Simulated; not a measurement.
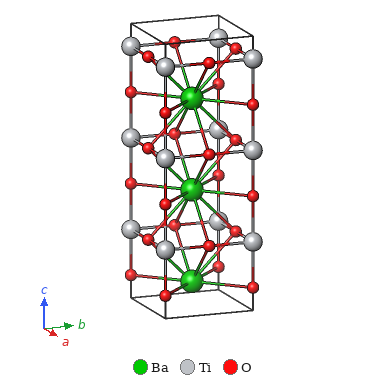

System: BaTiO₃, space group Pm-3m (No. 221). The picture shows the cell.

Structure:
```xyz
15
Lattice="0.0000 -4.0289 0.0000 0.0000 0.0000 -4.0289 12.0866 0.0000 0.0000" Properties=species:S:1:pos:R:3 pbc="T T T"
Ba    1.0070   -2.0144   -2.0144
Ba    5.0359   -2.0144   -2.0144
Ba    9.0648   -2.0144   -2.0144
Ti   11.0792   -4.0289   -4.0289
Ti    3.0215   -4.0289   -4.0289
Ti    7.0503   -4.0289   -4.0289
O     1.0070   -4.0289    0.0000
O     5.0359   -4.0289    0.0000
O     9.0648   -4.0289    0.0000
O     3.0215   -2.0144   -4.0289
O     7.0503   -2.0144   -4.0289
O    11.0792   -2.0144   -4.0289
O     3.0215    0.0000   -2.0144
O     7.0503    0.0000   -2.0144
O    11.0792    0.0000   -2.0144
```

Method: rigid opening of a crystal across a plane by lengthening cell vector c along the normal, one cut a cell, unrelaxed, by plane-wave density functional theory with PAW datasets, free energies less that of the undisturbed cell; scalar-relativistic. Level: PBE+U, no spin polarisation.

- wave cutoff: 420 eV
- k mesh: 7×7×3
- occupations: Gaussian
- smearing width: 0.05 eV
- k shift: (0, 0, 0) (mesh steps)
- start: relaxed
- height of the cut: 0 (fraction of cell vector c)

What does the calculation give for the separation energy, traction and gap on the k mesh against opening? The opening takes the values −0.30, −0.15, 0.00, 0.25, 0.50, 0.75, 1.00, 1.50, 2.00, 3.00, 4.50, 6.00 Å.

The energy levels off at about 2060 mJ/m², the work of separating the two rigid halves, or 1030 mJ/m² for each new face on average. The energy rises on both sides of the starting structure, which is therefore the lowest of these points. The separation energy is 761.0 mJ/m² at opening −0.30 Å and 2057.0 mJ/m² at 6.00 Å; the lowest computed point is at opening 0.00 Å (0.0 mJ/m²). The traction goes from −65.01 GPa at opening −0.30 Å to 0.06 GPa at 6.00 Å, not monotonically, with a high of 15.38 GPa at 0.50 Å. The gap on the k mesh stays open and runs from 2.026 eV at opening −0.30 Å to 1.667 eV at 6.00 Å, with its largest value, 2.262 eV, at 0.00 Å, with its least value, 1.655 eV, at 1.50 Å.

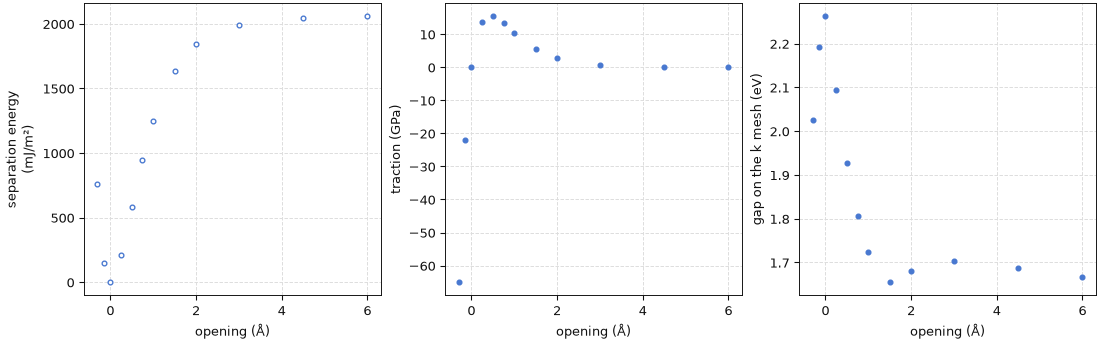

Caveats: odd k mesh can miss points on the zone edge.

Cost: 12 of the runs behind this (PBE+U single point; inputs of 15 atoms) needed 15 to 46 s of wall time each (median 25 s), on 2 threads of Intel Xeon Platinum 8488C (Sapphire Rapids). Launch command: `dft run input.yaml --threads 2 --pin off --max-ram 5120MiB --backend cpu --events-out ev --progress --plain --runs-dir out`. The hosts were shared with other jobs. The program was a development build.
